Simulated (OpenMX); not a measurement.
**AlCo: 7 runs along one coordinate**

System: AlCo (Pm-3m, 2 atoms in the cell).
Method: Kohn-Sham DFT of a periodic cell, PBE, OpenMX 2013 PBE set, spin-polarised (OpenMX 3.8.5).

The 7 runs differ only in the geometry, by an even scaling of the cell at fixed fractional positions. The structure derives from a Materials Project entry.

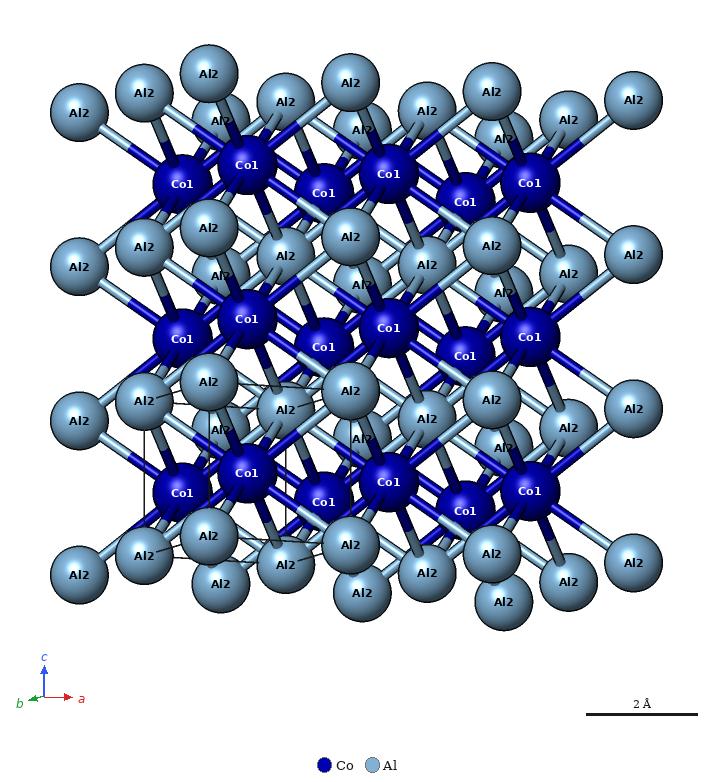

Figure 1. The structure of run 4 (ball-and-stick view of the cell of the calculation, repeated 3 × 2 × 3, seen at an oblique angle; atoms are numbered from 1 in the order of the input). An atom can appear more than once, as a periodic image.

### Input of run 4
```
System.CurrrentDirectory             ./
System.Name                          AlCo
DATA.PATH                            ./DFT_DATA13
level.of.stdout                      1
level.of.fileout                     0
Species.Number                       2
<Definition.of.Atomic.Species
  Co  Co6.0H-s3p2d2          Co_PBE13H
  Al  Al7.0-s2p2d1           Al_PBE13
Definition.of.Atomic.Species>

Atoms.Number                         2
Atoms.SpeciesAndCoordinates.Unit     FRAC
<Atoms.SpeciesAndCoordinates
    1  Co    0.5000000000    0.5000000000    0.5000000000   9.500  7.500
    2  Al    0.0000000000    0.0000000000    0.0000000000   1.500  1.500
Atoms.SpeciesAndCoordinates>

Atoms.UnitVectors.Unit               Ang
<Atoms.UnitVectors
     2.8194032100    0.0000000000    0.0000000000
     0.0000000000    2.8194032100    0.0000000000
     0.0000000000    0.0000000000    2.8194032100
Atoms.UnitVectors>

scf.XcType                           GGA-PBE
scf.SpinPolarization                 on
scf.ElectronicTemperature            580.226
scf.energycutoff                     500.0
scf.maxIter                          160
scf.EigenvalueSolver                 band
scf.Kgrid                            9 9 9
scf.Mixing.Type                      rmm-diisk
scf.Init.Mixing.Weight               0.01
scf.Min.Mixing.Weight                0.001
scf.Max.Mixing.Weight                0.2
scf.Mixing.History                   40
scf.Mixing.StartPulay                15
scf.criterion                        1.0e-8
MD.Type                              nomd
```

Command:
```bash
openmx AlCo.dat -nt 1 > AlCo.std
```

Run 3 has the same physical settings and fractional positions; its lattice vectors (Å) are:
```
   2.800480    0.000000    0.000000
   0.000000    2.800480    0.000000
   0.000000    0.000000    2.800480
```

### Results, with one run withheld

| run | volume per atom (Å³) | free energy per atom, from the lowest run given (meV) |
| --- | --- | --- |
| 1 | 10.533 | 76.42 |
| 2 | 10.758 | 48.42 |
| 3 | 10.982 | ? |
| 4 | 11.206 | 11.46 |
| 5 | 11.430 | 3.17 |
| 6 | 11.654 | 0.00 |
| 7 | 11.878 | 1.15 |

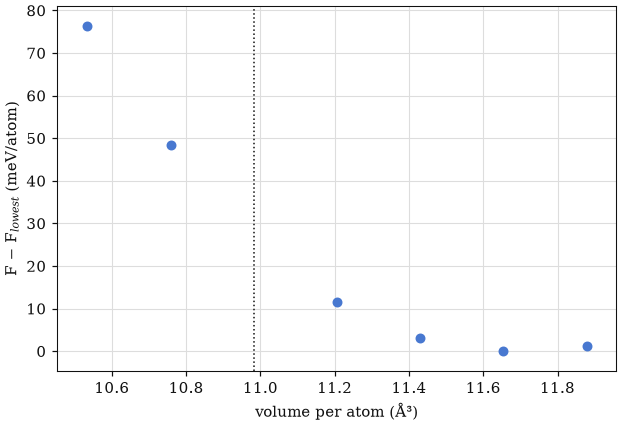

Figure 2. Free energy per atom of the runs given; the dotted line marks run 3.

Fit the runs given and predict run 3.

A cubic polynomial in V^(−2/3) (the Birch–Murnaghan form), fitted to the 6 runs given, misses them by at most 0.47 meV per atom. With x = V^(−2/3) − 0.19945 Å⁻², it reads F = 10.876 + 4230.9 x + 3.9316e+05 x² − 7.1972e+05 x³ (meV per atom). At run 3 it gives 26.77 meV per atom, and the run itself gives 26.56. The fit has its minimum at 11.690 Å³ per atom, where V d²F/dV² gives 186 GPa: the bulk modulus at this level, since symmetry fixes the shape and the positions.

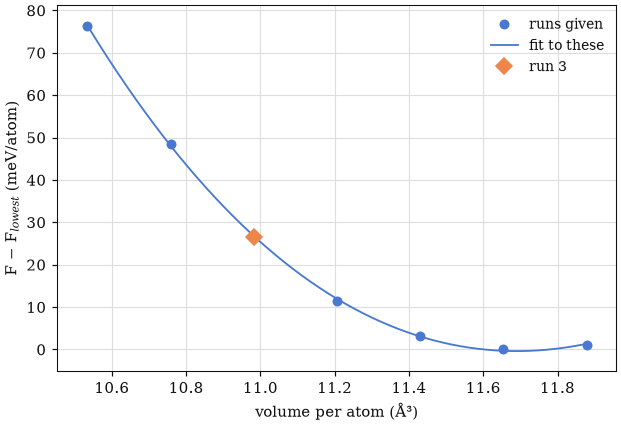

Figure 3. The fit and the withheld run.

### Some lines of the output (run 3)
```
[...]
  Cell_Volume =    148.215680607873 (Bohr^3)
        Total energy (Hartree) at MD = 1
   kloop=0
   kloop=1
   kloop=364
```

Notes: With a small basis of atomic orbitals these values can differ much from converged plane-wave results.

Timing: 7 timed runs behind this (PBE single point; inputs of 2 atoms) took 3.2 to 3.7 min of wall time each (median 3.7 min), on one thread of Arm Neoverse V2. The hosts were shared, so the times are rough.
